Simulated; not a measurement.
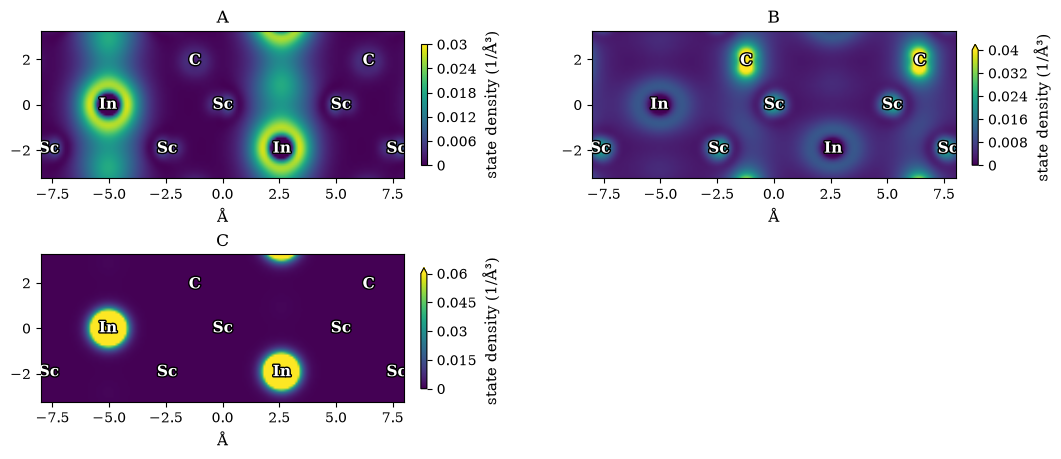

Sc₂InC: densities of the states in three energy windows, on the (110) plane of the conventional cell.

Space group P6_3/mmc. The cell comes from a database of computed structures, not from a measurement.

These are results of an electronic-structure code, DFT PBE, scalar-relativistic, plane waves, PAW, not measurements.

In a PAW calculation such maps are meaningful between the atoms, not at the nuclei.

The windows, about the Fermi level, are −14.22 to −13.74 eV, −7.6 to −5.1 eV and −5.1 to −2.5 eV. Which panel shows which?

Answer. Panel A: −7.6 to −5.1 eV, the lower third of the occupied valence band, mainly In 5s (50 %), In 5p (30 %) and Sc 4s (10 %).
Panel B: −5.1 to −2.5 eV, the middle third of the occupied valence band, mainly C 2p (30 %), Sc 3d (25 %) and In 5s (20 %).
Panel C: −14.22 to −13.74 eV, a separate group of bands (semicore or deep states), mainly In 4d (over 95 %).
The characters are Löwdin shares on a minimal set of atomic orbitals.

Run time: 26 s on 2 threads of Arm Neoverse N1, with other jobs on the host, peak memory 0.6 GiB.
